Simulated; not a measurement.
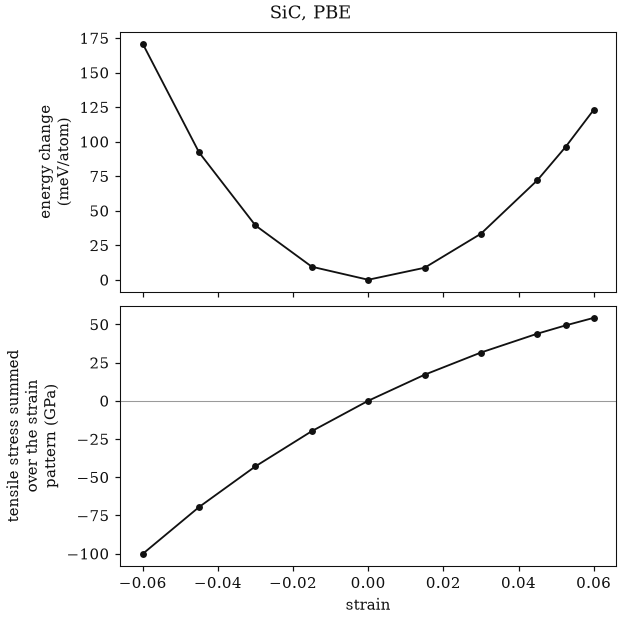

The picture above shows the energy change and tensile stress summed over the strain pattern against strain for SiC, space group P6_3mc (No. 186).

The given structure:
```xyz
4
Lattice="3.0920 0.0000 0.0000 -1.5460 2.6777 0.0000 0.0000 0.0000 5.0738" Properties=species:S:1:pos:R:3 pbc="T T T"
Si    0.0000    1.7852    0.0232
Si    1.5460    0.8926    2.5600
C     0.0000    1.7852    1.9302
C     1.5460    0.8926    4.4671
```

Calculation: homogeneous strain of a crystal along one Voigt pattern with engineering shear, fractional coordinates fixed, by plane-wave density functional theory with PAW datasets, free energies less that of the undisturbed cell; scalar-relativistic. Level: PBE, no spin polarisation.

- wave cutoff: 420 eV
- k mesh: 12×12×6
- occupations: Gaussian
- smearing width: 0.05 eV
- k shift: (0, 0, 0) (mesh steps)
- start: relaxed
- strain pattern: (1, 1, 0, 0, 0, 0) (xx yy zz yz xz xy with engineering shear)

### Is the starting structure at a minimum along this coordinate?

Yes: the energy rises on both sides of the starting structure, which is therefore a minimum along this path.

### What does the tensile stress summed over the strain pattern do across the range?

It rises from −100 GPa at strain −0.0600 to 54 GPa at 0.0600, and changes sign near 0.000.

The computed values:

| strain | energy change (meV/atom) | tensile stress summed over the strain pattern (GPa) |
| --- | --- | --- |
| −0.0600 | 171 | −100 |
| −0.0450 | 92 | −70 |
| −0.0300 | 39 | −43 |
| −0.0150 | 9 | −20 |
| 0.0000 | 0 | 0 |
| 0.0150 | 9 | 17 |
| 0.0300 | 33 | 32 |
| 0.0450 | 72 | 44 |
| 0.0525 | 96 | 49 |
| 0.0600 | 123 | 54 |

Run times: 10 of the runs behind this (PBE single point; inputs of 4 atoms) took 3.7 to 5.4 s of wall time each (median 4.3 s), on one thread of Intel Xeon Platinum 8259CL (Skylake/Cascade Lake). Launch command: `dft run input.yaml --threads 1 --pin off --max-ram 2560MiB --backend cpu --events-out ev --progress --plain --runs-dir out`. The hosts were shared, and the program was a development build.
